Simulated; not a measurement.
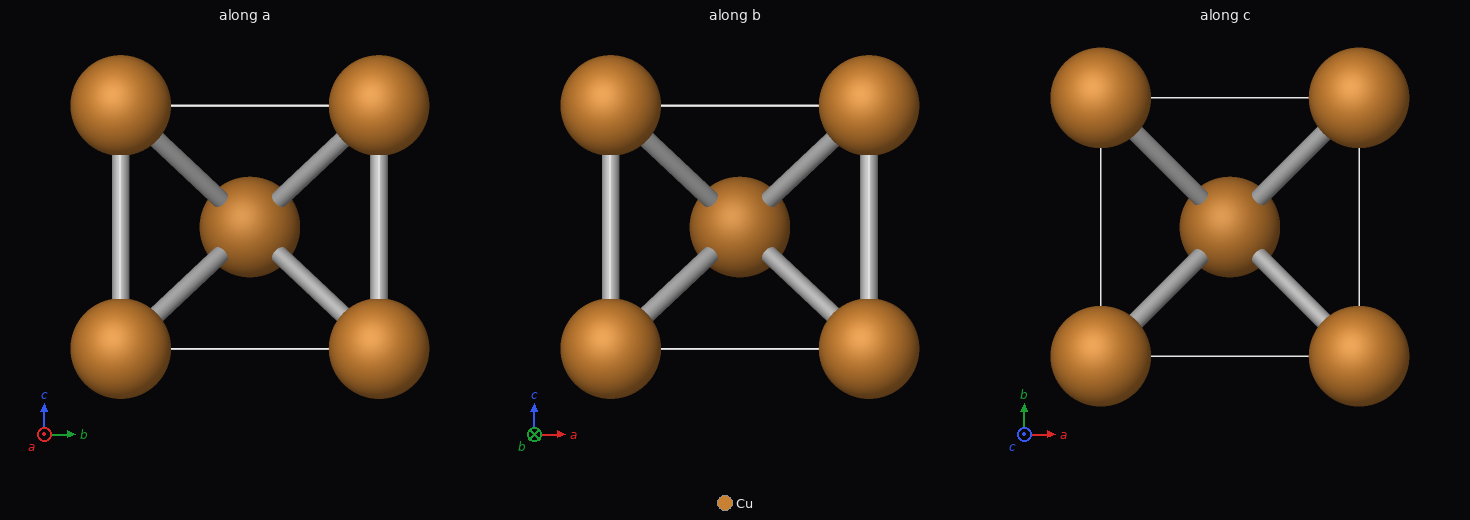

We look at a ball-and-stick model of the crystal along the a axis, along the b axis and along the c axis. Thin lines show the conventional unit cell, with boundary atoms drawn in all their periodic places.

Lattice parameters: a = 2.89 Å, b = 2.89 Å, c = 2.72 Å, α = 90.00°, β = 90.00°, γ = 90.00°.

The composition is Cu.

> To which lattice type does it belong?

Body-centred tetragonal.

> Name the space group.

I4/mmm (No. 139), with Cu on 2a.

It goes back to a structure listed in the Materials Project. Earlier steps of the study, as a rule a relaxation of our own, may have changed the cell and positions, so they can lie some per cent off the listed ones. The program was used for an electronic-structure calculation on it.

Time and hardware: a run of the PBEsol single point behind this needed 3.2 min of wall time on 2 threads of Intel Xeon at 2.5 GHz (Skylake/Cascade Lake). Shared host; development build.
